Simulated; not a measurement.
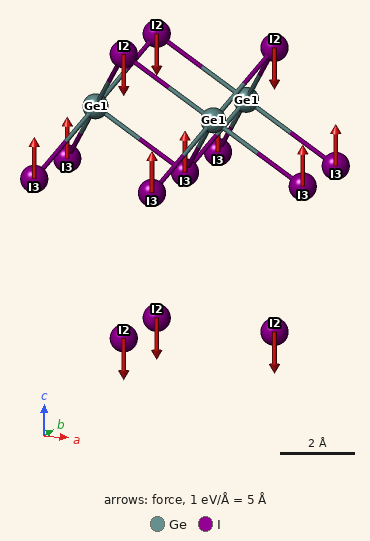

Starting geometry of a crystal of GeI2 (set up in P-3m1) with the computed forces as red arrows. A ball-and-stick model of the atoms within 5.0 Å of the atom that moves most (axes of the cell of the calculation), seen slightly off an axis.

Case: relaxed again under DFT PBEsol, scalar-relativistic, plane waves, PAW.

These are results of DFT PBEsol, scalar-relativistic, plane waves, PAW, not measurements.

Input file:
```yaml
crystal:
  lattice:
    - [4.3028681815, 0.0, 0.0]
    - [-2.1514340907, 3.7263931543, 0.0]
    - [0.0, 0.0, 7.781180244]
  atoms:
    - { symbol: Ge, position: [0.0, 0.0, 0.0] }
    - { symbol: I, position: [0.3333333333, 0.6666666667, 0.2239539209] }
    - { symbol: I, position: [0.6666666667, 0.3333333333, 0.7760460791] }
basis:
  ecutwfc: 420
kpoints:
  mp_grid: { grid: [9, 9, 4] }
hamiltonian:
  xc: pbesol
scf:
  occupations: { method: gaussian, width: 0.02 }
output:
  forces: true
  stress: true
  eigenvalues: true
relax:
  adjacent_minimum: "off"
  f_tol: 0.005
  max_steps: 50
  cell: { stress_tol: 0.05 }
```

Launched with:
```bash
dft run input.yaml --threads 1 --pin off --max-ram 2560MiB --backend cpu --events-out ev --progress --plain --runs-dir out
```

What follows when this structure is relaxed?

Answer. It isn't relaxed: the largest force vector, on I atoms, is 0.23 eV/Å. Measured relative to the changing cell, the final displacements run against the starting forces (cosine between the two patterns −1.00). The largest moves relative to the cell, 0.18 Å, are those of I2 and I3. I3 goes along −c. Ge stays in place. The volume changes by −15.5 %, with a = b 4.303 → 4.197 Å (−2.5 %), c 7.781 → 6.914 Å (−11.1 %). Near-neighbour distances that change, for instance: Ge1–I2 3.035 → 2.978 Å. The space group stays P-3m1 (No. 164). After 6 accepted moves (7 points after the start) the energy has fallen by 58.8 meV per cell of the calculation. The largest force component goes from 0.23 to 0.0044 eV/Å. Pressure: −1.50 GPa at the start and −0.03 GPa at the end. The SCF was repeated once at an unchanged geometry on a basis and grid sized afresh for the cell, which shifted the energy by 2.2 meV per cell of the calculation at most.

Run time: the PBEsol cell relaxation behind this (3 atoms in its input) took 78 s of wall time on one thread of Arm Neoverse V2. The host was shared with other jobs. The program was a development build.
